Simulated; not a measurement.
# Calculations on SiO$_{2}$

Part 1: Relaxation

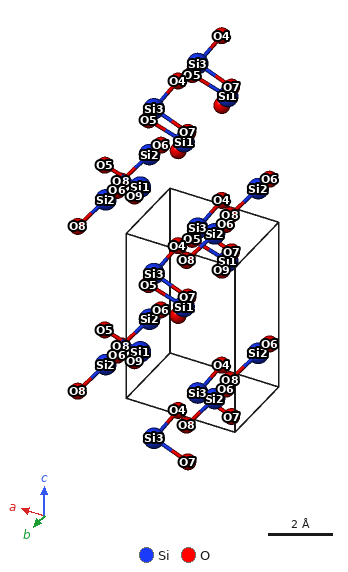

Starting structure of a crystal of SiO2 (set up in P3_221) (coarse preliminary run). A ball-and-stick model of the cell of the calculation, repeated 1 × 2 × 2 with one cell outlined, seen from a free direction.

Level of theory: DFT r2SCAN, scalar-relativistic, plane waves, PAW.

Input file:
```yaml
crystal:
  lattice:
    - [4.9130411043, 0.0, 0.0]
    - [-2.4565205521, 4.2548184061, 0.0]
    - [0.0, 0.0, 5.40463]
  atoms:
    - { symbol: Si, position: [0.4687, 0.0, 0.6666666667] }
    - { symbol: Si, position: [0.0, 0.4687, 0.3333333333] }
    - { symbol: Si, position: [0.5313, 0.5313, 0.0] }
    - { symbol: O, position: [0.4169, 0.2659, 0.1196] }
    - { symbol: O, position: [0.7341, 0.151, 0.7862666667] }
    - { symbol: O, position: [0.849, 0.5831, 0.4529333333] }
    - { symbol: O, position: [0.2659, 0.4169, 0.8804] }
    - { symbol: O, position: [0.151, 0.7341, 0.2137333333] }
    - { symbol: O, position: [0.5831, 0.849, 0.5470666667] }
basis:
  ecutwfc: 500
kpoints:
  mp_grid: { grid: [6, 6, 4] }
hamiltonian:
  xc: r2scan
scf:
  occupations: { method: gaussian, width: 0.1 }
output:
  forces: true
  stress: true
  eigenvalues: true
relax:
  adjacent_minimum: "off"
  f_tol: 0.05
  max_steps: 80
  cell: { stress_tol: 0.5 }
```

Run as
```bash
dft run input.yaml --threads 2 --pin off --max-ram 5120MiB --backend cpu --events-out ev --progress --plain --runs-dir out
```

> Where does the relaxation end?

After 12 accepted moves (14 points after the start) the energy has fallen by 5102 meV per atom. Largest force component: 32 eV/Å at the start, 0.013 eV/Å at the end. Pressure: 108.56 GPa at the start and 0.14 GPa at the end. The line search rejected the trial step at point 10 of the run, counted from 0. The SCF was repeated once at an unchanged geometry on a basis and grid sized afresh for the cell, which shifted the energy by less than 0.05 meV per atom at most. The largest moves relative to the cell, 1.35 Å, are those of O4, O5, O6, O7, O8 and O9. O5 goes roughly along [−1 −2 1]. Largest moves by element: O 1.35 Å, Si 0.01 Å. The drawn cell changes as follows: a = b 4.913 → 4.907 Å (−0.1 %), c 5.405 → 5.401 Å (−0.1 %); the volume changes by −0.3 %. Near-neighbour distances that change, for instance: Si1–O6 2.926 → 1.612 Å, O4–O7 1.823 → 2.638 Å, Si1–O5 1.304 → 1.617 Å. New near contacts form, among them: Si1–O6 (2.93 → 1.61 Å), Si1–O7 (2.93 → 1.61 Å), Si2–O4 (2.93 → 1.61 Å), Si2–O9 (2.93 → 1.61 Å). Bond angles that change, for instance: O6–Si2–O8 88.7° → 109.4°. The space group stays P3_221 (No. 154). The run took 73 s on 2 threads of Intel(R) Xeon(R) 6975P-C (Granite Rapids), on a shared host, peak memory 0.6 GiB.

History of the run:

```json
{"step": "0", "E − E(0), meV/atom": "0.00", "largest force component, eV/Å": "32.3049", "pressure, GPa": "108.56", "volume, Å³/atom": "12.553", "note": ""}
{"step": "1", "E − E(0), meV/atom": "-1878.72", "largest force component, eV/Å": "8.7135", "pressure, GPa": "34.93", "volume, Å³/atom": "13.600", "note": ""}
{"step": "2", "E − E(0), meV/atom": "-2618.37", "largest force component, eV/Å": "3.5926", "pressure, GPa": "-1.48", "volume, Å³/atom": "13.813", "note": ""}
{"step": "3", "E − E(0), meV/atom": "-2986.04", "largest force component, eV/Å": "2.7591", "pressure, GPa": "-23.42", "volume, Å³/atom": "13.517", "note": ""}
{"step": "4", "E − E(0), meV/atom": "-3361.21", "largest force component, eV/Å": "4.1122", "pressure, GPa": "-37.98", "volume, Å³/atom": "12.241", "note": ""}
{"step": "5", "E − E(0), meV/atom": "-3791.25", "largest force component, eV/Å": "4.9212", "pressure, GPa": "-40.71", "volume, Å³/atom": "10.779", "note": ""}
{"step": "6", "E − E(0), meV/atom": "-4076.33", "largest force component, eV/Å": "3.9907", "pressure, GPa": "-17.24", "volume, Å³/atom": "9.365", "note": ""}
{"step": "7", "E − E(0), meV/atom": "-4658.33", "largest force component, eV/Å": "2.6943", "pressure, GPa": "-7.20", "volume, Å³/atom": "9.266", "note": ""}
{"step": "8", "E − E(0), meV/atom": "-4924.06", "largest force component, eV/Å": "1.1496", "pressure, GPa": "4.47", "volume, Å³/atom": "9.767", "note": ""}
{"step": "9", "E − E(0), meV/atom": "-5054.72", "largest force component, eV/Å": "0.5131", "pressure, GPa": "1.98", "volume, Å³/atom": "10.949", "note": ""}
{"step": "10", "E − E(0), meV/atom": "-5047.17", "largest force component, eV/Å": "2.2054", "pressure, GPa": "2.08", "volume, Å³/atom": "12.054", "note": "rejected"}
{"step": "11", "E − E(0), meV/atom": "-5082.89", "largest force component, eV/Å": "0.3153", "pressure, GPa": "1.06", "volume, Å³/atom": "11.475", "note": ""}
{"step": "12", "E − E(0), meV/atom": "-5098.28", "largest force component, eV/Å": "0.0966", "pressure, GPa": "0.18", "volume, Å³/atom": "12.096", "note": ""}
{"step": "13", "E − E(0), meV/atom": "-5101.69", "largest force component, eV/Å": "0.0128", "pressure, GPa": "0.17", "volume, Å³/atom": "12.515", "note": ""}
{"step": "14", "E − E(0), meV/atom": "-5101.67", "largest force component, eV/Å": "0.0128", "pressure, GPa": "0.14", "volume, Å³/atom": "12.515", "note": "same geometry, new basis"}
```

The end point in the same view:

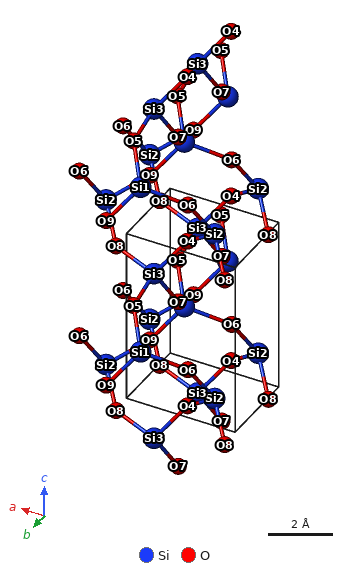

Part 2: Relaxation

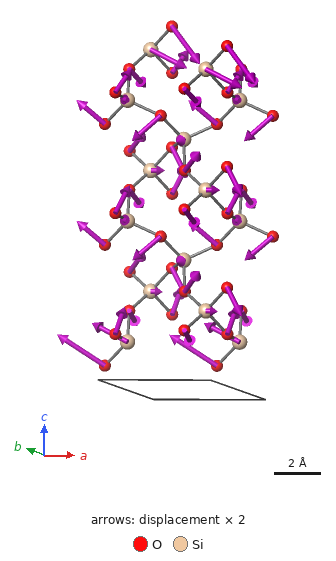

A relaxation of a slab of composition SiO2 (cut from the P3_221 phase). The starting structure is drawn; purple arrows show the displacements, 2 times their true length.

The picture is a ball-and-stick view of the cell of the calculation, outlined in the plane, without the vacuum, seen from a free direction.

Case: (0 0 1) slab, atoms relaxed. The slab is the (0 0 1) face of SiO2.

Method: DFT r2SCAN, scalar-relativistic, plane waves, PAW. Settings: plane-wave cutoff 500 eV; k-point mesh 6 × 6 × 1; occupations gaussian; smearing width 0.05 eV; no spin polarisation; dipole correction; atoms relaxed in a fixed cell; force threshold 0.02 eV/Å; at most 60 steps.

### Describe the change and its energy.

The largest moves relative to the layer's centre, 1.25 Å, are those of O atoms. Largest moves by element: O 1.25 Å, Si 0.98 Å. The cell stays as it was. Some distances before and after: O–Si 1.616 → 1.510 Å, O–Si 1.616 → 1.590 Å, O–Si 1.612 → 1.627 Å. Bond angles that change, for instance: O–Si–O 109.3° → 127.1°, O–Si–O 110.6° → 126.2°, Si–O–Si 143.1° → 130.5°. The energy falls by 3.237 eV per cell of the calculation in 31 accepted moves (36 points after the start). The largest force component goes from 5.5 to 0.0079 eV/Å. The line search rejected the trial steps at points 9, 22, 25, 32, 35 of the run, counted from 0. Cost: 39 min on 2 threads of Intel(R) Xeon(R) 6975P-C (Granite Rapids) (shared host), peak memory 2.6 GiB.

Part 3: A change

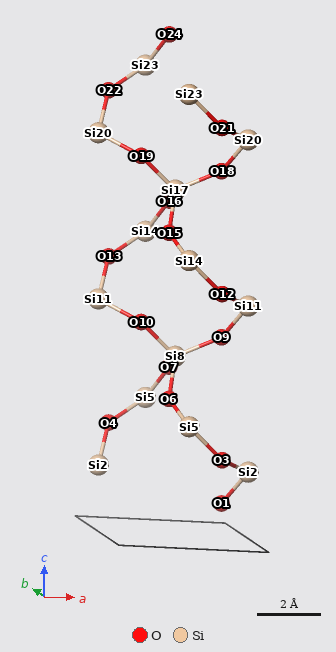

This is a (0 0 1) slab of SiO2 as cut from the relaxed bulk. A ball-and-stick model of the cell of the calculation, outlined in the plane, without the vacuum, seen slightly off an axis.

All numbers below come from an electronic-structure code, DFT r2SCAN, scalar-relativistic, plane waves, PAW. (plane-wave cutoff 500 eV; occupations gaussian; no spin polarisation) The k-mesh is chosen for each cell (6×6×4, 6×6×1). Smearing widths differ between the runs.

The variant: The atoms of the slab are relaxed at the bulk's in-plane cell.

Input file:
```yaml
crystal:
  lattice:
    - [4.9207348796, 0.0, 0.0]
    - [-2.4603674398, 4.261481411, 0.0]
    - [0.0, 0.0, 29.9684716895]
  atoms:
    - { symbol: O, position: [0.855972879, 0.5867893381, 0.2502630123] }
    - { symbol: Si, position: [0.0, 0.4688583652, 0.2892077293] }
    - { symbol: O, position: [0.730816459, 0.144027121, 0.3104893754] }
    - { symbol: O, position: [0.144027121, 0.730816459, 0.3281524462] }
    - { symbol: Si, position: [0.4688583652, 0.0, 0.3494340923] }
    - { symbol: O, position: [0.4132106619, 0.269183541, 0.3707157385] }
    - { symbol: O, position: [0.5867893381, 0.855972879, 0.3883788093] }
    - { symbol: Si, position: [0.5311416348, 0.5311416348, 0.4096604554] }
    - { symbol: O, position: [0.855972879, 0.5867893381, 0.4309421015] }
    - { symbol: O, position: [0.269183541, 0.4132106619, 0.4486051723] }
    - { symbol: Si, position: [0.0, 0.4688583652, 0.4698868185] }
    - { symbol: O, position: [0.730816459, 0.144027121, 0.4911684646] }
    - { symbol: O, position: [0.144027121, 0.730816459, 0.5088315354] }
    - { symbol: Si, position: [0.4688583652, 0.0, 0.5301131815] }
    - { symbol: O, position: [0.4132106619, 0.269183541, 0.5513948277] }
    - { symbol: O, position: [0.5867893381, 0.855972879, 0.5690578985] }
    - { symbol: Si, position: [0.5311416348, 0.5311416348, 0.5903395446] }
    - { symbol: O, position: [0.855972879, 0.5867893381, 0.6116211907] }
    - { symbol: O, position: [0.269183541, 0.4132106619, 0.6292842615] }
    - { symbol: Si, position: [0.0, 0.4688583652, 0.6505659077] }
    - { symbol: O, position: [0.730816459, 0.144027121, 0.6718475538] }
    - { symbol: O, position: [0.144027121, 0.730816459, 0.6895106246] }
    - { symbol: Si, position: [0.4688583652, 0.0, 0.7107922707] }
    - { symbol: O, position: [0.5867893381, 0.855972879, 0.7497369877] }
basis:
  ecutwfc: 500
kpoints:
  mp_grid: { grid: [6, 6, 1] }
hamiltonian:
  xc: r2scan
scf:
  occupations: { method: gaussian, width: 0.05 }
output:
  forces: true
  eigenvalues: true
relax:
  adjacent_minimum: "off"
  f_tol: 0.02
  max_steps: 60
efield:
  axis: 3
  dipole_correction: true
  ramp_width: 0.04
```

Run as
```bash
dft run input.yaml --threads 2 --pin off --max-ram 5120MiB --backend cpu --events-out ev --progress --plain --runs-dir out
```

**What is the effect?**

The surface energy (mean of the two faces) falls from 3.80 to 2.57 J/m². The top spacing, between the O and Si planes, goes from 1.17 to 0.82 Å (−29.6 %), the bottom one (O to Si) from 1.17 to 0.82 Å (−29.6 %). The lattice vectors keep their values. The largest moves relative to the layer's centre, 1.25 Å, are those of O1 and O24. O1 goes at 58° to the normal (+c side). By element the largest moves are O 1.25 Å, Si 0.98 Å. Near-neighbour distances before and after: O–Si 1.614 → 1.510 to 1.629 Å.

Drawn alike, the variant:

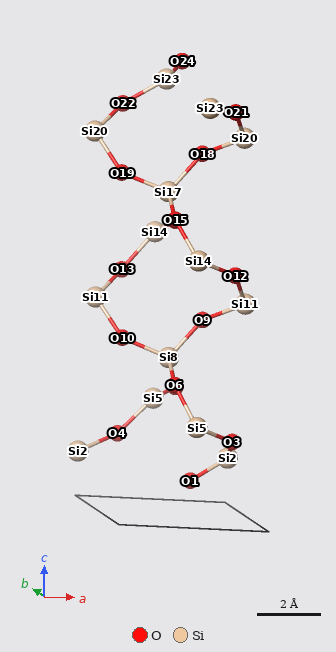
